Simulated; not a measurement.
```cif
data_structure
_symmetry_space_group_name_H-M 'P 1'
_symmetry_Int_Tables_number 1
_cell_length_a 3.0007
_cell_length_b 5.7746
_cell_length_c 11.9218
_cell_angle_alpha 90.000
_cell_angle_beta 92.885
_cell_angle_gamma 90.000
_cell_volume 206.32
loop_
_atom_site_label
_atom_site_type_symbol
_atom_site_fract_x
_atom_site_fract_y
_atom_site_fract_z
_atom_site_occupancy
Sn1 Sn 0.92356 0.25000 0.11833 1
Sn2 Sn 0.97623 0.25000 0.38167 1
Sn3 Sn 0.02377 0.75000 0.61833 1
Sn4 Sn 0.07644 0.75000 0.88167 1
Se1 Se 0.07829 0.25000 0.89165 1
Se2 Se 0.02163 0.25000 0.60835 1
Se3 Se 0.97837 0.75000 0.39165 1
Se4 Se 0.92171 0.75000 0.10835 1
```

Space group P2₁/m; a cell that goes back to a database of computed crystals (as listed there, or changed since), not necessarily the ambient phase.

These are results of DFT PBEsol, scalar-relativistic, plane waves, PAW, not measurements.

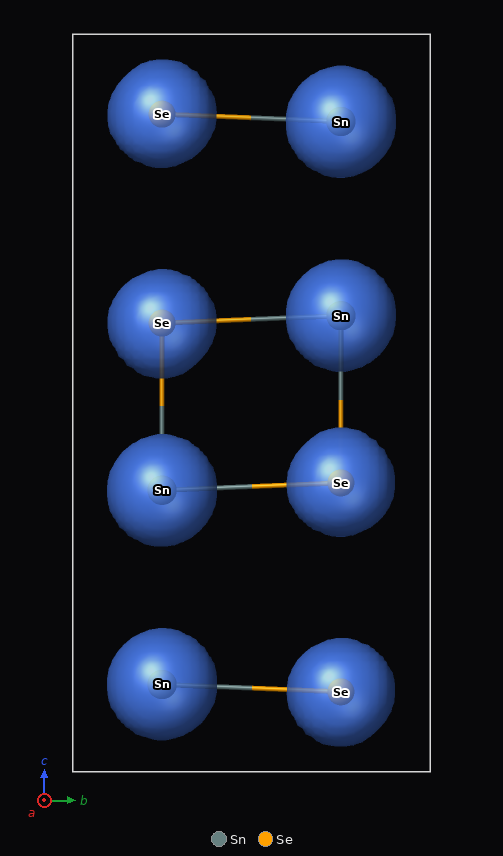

SnSe. Isosurface of the valence electron density at 0.8 e/Å³ (blue), seen along the a axis. Sticks mark near contacts.

Which contacts does the surface bridge?

At this value the density breaks into separate islands; it holds about 70 % of the electrons treated as valence (semicore included). It bridges none of the near contacts. It is pinched off along the shortest Sn–Se (2.70 Å), Sn–Se (2.76 Å) and Sn–Se (2.89 Å) contacts. On the grid the lowest density along these lines, outside the cores, is 0.38 e/Å³ (Sn–Se, 2.70 Å), 0.34 e/Å³ (Sn–Se, 2.76 Å) and 0.26 e/Å³ (Sn–Se, 2.89 Å).

Does the calculation make it a metal, or give it a gap?

It is metallic or semimetallic at this level of theory: no gap opens.

Timing: the PBEsol single point behind this (8 atoms in its input) took 49 s (wall time) on 2 threads of Arm Neoverse V2, with a peak memory of 1.2 GiB. Command: `dft run input.yaml --threads 2 --pin off --max-ram 5120MiB --backend cpu --events-out ev --progress --plain --runs-dir out`. The host was shared, and the program was a development build.
